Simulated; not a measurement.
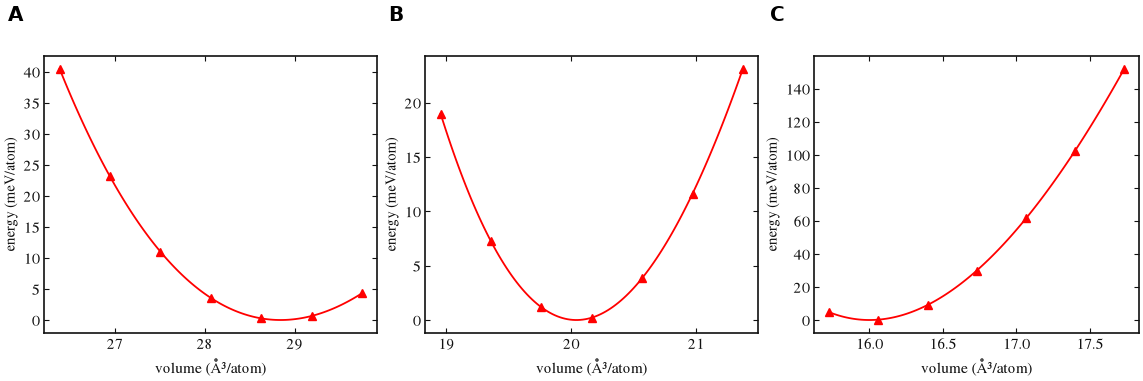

Each panel shows the energy against volume for one of these solids: HgSe, F-43m (No. 216); Si, Fd-3m (No. 227); W, Fm-3m (No. 225).

How it was computed, with an electronic-structure code: all-electron LAPW DFT, no spin polarisation; energies at scaled volumes of the given cell, shape and fractions fixed, counted from the fit's minimum, third-order Birch-Murnaghan fit. Level: PBEsol.

Match the panels to the solids.

A is HgSe (energy from 0.27 meV/atom to 40.50 meV/atom, V0 28.84 Å³/atom, B0 51.6 GPa); B is Si (energy from 0.22 meV/atom to 23.13 meV/atom, V0 20.04 Å³/atom, B0 93.6 GPa); C is W (energy from 0 meV/atom to 152 meV/atom, V0 16 Å³/atom, B0 312 GPa).

For HgSe, limits of the calculation: spin-orbit coupling left out, heavy elements.

Timing: 3 timed runs behind this (PBEsol equation of state) took 50 s to 3.6 min of wall time each, on one thread of various AMD EPYC, Arm Neoverse and Intel Xeon processors. The hosts were shared, so the times are rough. The program was a development build.
